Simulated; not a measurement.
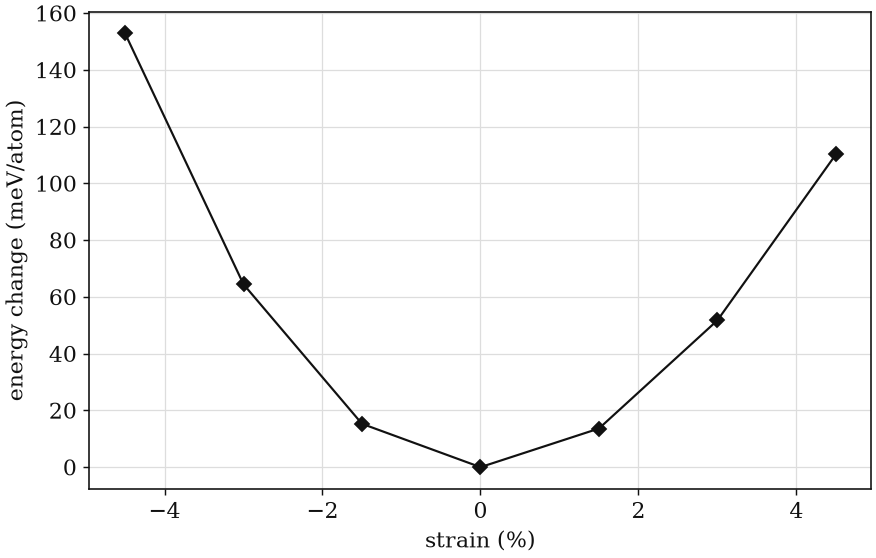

Plotted: energy change against strain for TiO₂, space group P4_2/mnm (No. 136).

The given structure:
```
CELL_PARAMETERS angstrom
4.64035 0.00000 0.00000
0.00000 4.64035 0.00000
0.00000 0.00000 3.00611
ATOMIC_POSITIONS crystal
Ti 0.50000 0.50000 0.00000
Ti 0.00000 0.00000 0.50000
O 0.69435 0.69435 0.50000
O 0.80565 0.19435 0.00000
O 0.19435 0.80565 0.00000
O 0.30565 0.30565 0.50000
```

How it was computed, with an electronic-structure code: energy, stress and cell of a relaxed crystal along a series of strains, atoms and what the cell freedom names relaxed within the symmetry; stress is positive in compression; plane waves with PAW datasets, Γ-centred k mesh; energies extrapolated to zero smearing. Level: PBE+U, no spin polarisation. Hubbard U_eff: Ti d 4 eV.

- wave cutoff: 420 eV
- k mesh: 6×6×10
- occupations: Gaussian
- smearing width: 0.02 eV
- strain kind: isotropic
- cell freedom: cell held, all vectors scaled

From this curve and the settings, what does the calculation give for the stress zz, band gap and volume change at the same points?

The stress zz falls from 44.82 GPa at strain −4.5 % to −25.96 GPa at 4.5 %, and changes sign near 0.0 %. The band gap stays open and runs from 2.499 eV at strain −4.5 % to 2.103 eV at 4.5 %. The volume change rises from −12.90 % at strain −4.5 % to 14.12 % at 4.5 %.

```csv
strain (%),stress zz (GPa),band gap (eV),volume change (%)
-4.5,44.82,2.499,-12.90
-3.0,27.10,2.414,-8.73
-1.5,12.33,2.335,-4.43
0.0,0.01,2.263,0.00
1.5,-10.25,2.200,4.57
3.0,-18.81,2.150,9.27
4.5,-25.96,2.103,14.12
```

Wall times with 6 atoms in the input: PBE+U single point, 9.8 s; PBE+U relaxation (6 runs), 25 to 32 s each. They ran on one thread of Arm Neoverse V2. Launch command: `dft run input.yaml --threads 1 --pin off --max-ram 2560MiB --backend cpu --events-out ev --progress --plain --runs-dir out`. This isn't a like-for-like benchmark. The hosts were shared, and the program was a development build.
